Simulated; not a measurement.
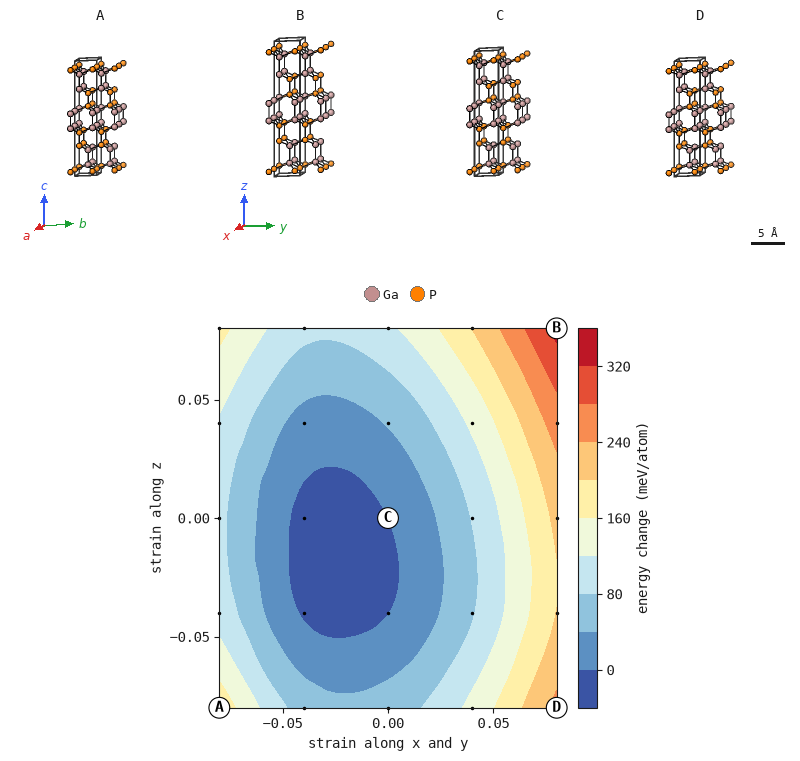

A scan of crystalline GaP (R-3m): the cell is strained equally along x and y and separately along z, with the atoms kept at their fractional coordinates. x, y and z are the Cartesian axes of the input. The map is interpolated between the computed points (dots). The lettered frames are marked on it. The picture is a ball-and-stick view of the conventional cell (3 times the calculation's cell), repeated 2 × 2 × 1 with one cell outlined, seen slightly off an axis. Lengths and directions refer to the drawn axes.

All numbers below come from an electronic-structure code, DFT LDA, scalar-relativistic, plane waves, PAW. (plane-wave cutoff 420 eV; k-point mesh 12 × 12 × 12; occupations gaussian; smearing width 0.05 eV; no spin polarisation). Energies (free energies at the smearing named) are counted from the cell as listed in its source, which wasn't relaxed.

Question: Describe the energy landscape.

Answer: In pairs of (strain along x and y; strain along z): the lowest computed point lies at (−0.040, 0.000) (−10 meV/atom), the highest at (0.080, 0.080) (331 meV/atom). The valley is tilted: raising the in-plane strain is made harder by raising the strain along z (cross term 0.14 of the geometric mean of the two curvatures). Over the ranges scanned the energy rises more along the first axis, the in-plane strain. The pressure runs from −12.5 GPa at (0.080, 0.080) to 23.4 GPa at (−0.080, −0.080). The band gap on the mesh, 0.71 eV in the reference, closes at 9 of the 25 computed points. The frames lie at A (−0.080, −0.080): 184 meV/atom, B (0.080, 0.080): 331 meV/atom, C (0.000, 0.000): 0 meV/atom, D (0.080, −0.080): 250 meV/atom.

Run times: 25 of the runs behind this (LDA single point; inputs of 4 atoms) took 15 to 45 s of wall time each (median 20 s), on one thread of Intel Xeon at 2.7 GHz. Launch command: `dft run input.yaml --threads 1 --pin off --max-ram 2560MiB --backend cpu --events-out ev --progress --plain --runs-dir out`. The hosts were shared, and the program was a development build.
